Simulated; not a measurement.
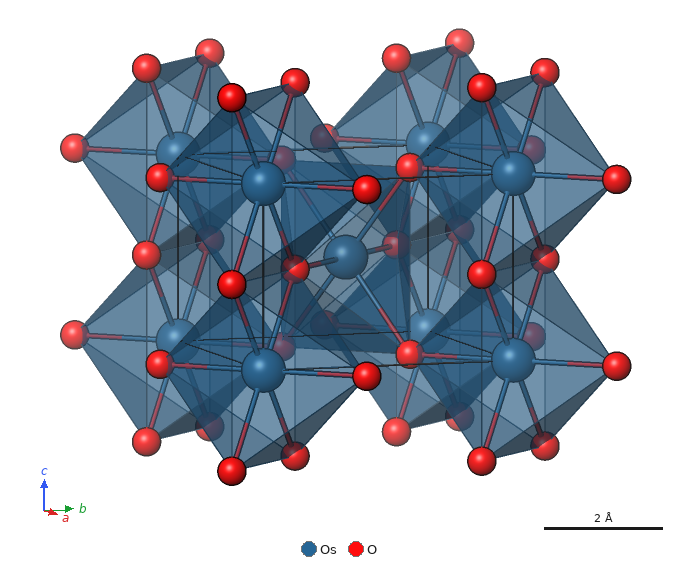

Polyhedral drawing of the structure, looking slightly off an axis. Atoms at the boundary of the conventional unit cell (the box) are drawn once for each face, edge or corner they touch. Some neighbours outside the box are added.

OsO₂, rutile, space group P4_2/mnm (No. 136), a = 4.506 Å, b = 4.506 Å, c = 3.209 Å, α = 90.00°, β = 90.00°, γ = 90.00°. It derives from a structure as deposited in the Crystallography Open Database. Earlier steps of the study, as a rule a relaxation of our own, may have changed the cell and positions, so they can lie some per cent off the listed ones. An electronic-structure calculation with the program was run on it.

This one geometry was computed with an electronic-structure code (DFT, plane waves, PAW) at five levels of theory: PBE, PBEsol, LDA, r2SCAN and PBE with spin-orbit coupling.

Q: Which level gives the highest pressure at this volume, and what does that say about its equilibrium volume?

A: Highest: PBE with spin-orbit coupling (1.7 GPa), which points to the largest equilibrium volume. Lowest, with the smallest volume: LDA (-15.8 GPa). Levels within 0.5 GPa of each other can't be told apart.

Q: How does the band gap change with the level of theory?

A: All levels give a metal.

Q: Collect the results in a table.

A:
| level | cutoff (eV) | k-mesh of the run's cell | gap (eV) | pressure (GPa) |
| --- | --- | --- | --- | --- |
| PBE | 420 | 6×6×10 | metal | 0.0 |
| PBEsol | 420 | 6×6×10 | metal | -9.2 |
| LDA | 420 | 6×6×10 | metal | -15.8 |
| r2SCAN | 500 | 6×6×10 | metal | -6.5 |
| PBE with spin-orbit coupling | 420 | 6×6×10 | metal | 1.7 |

Gaps are taken on the k-mesh or band path of each run.

Wall times with 6 atoms in the input: PBE single point, 1.8 s; LDA single point, 4.8 s; PBEsol single point, 5.1 s; r2SCAN single point, 30 s; PBE single point with spin-orbit coupling, 53 s. They ran on 4 threads of Arm Neoverse V1. Launch command: `dft run input.yaml --threads 4 --pin off --max-ram 7168MiB --backend cpu --events-out ev --progress --plain --runs-dir out`. This isn't a like-for-like benchmark. The hosts were shared with other jobs. The program was a development build.
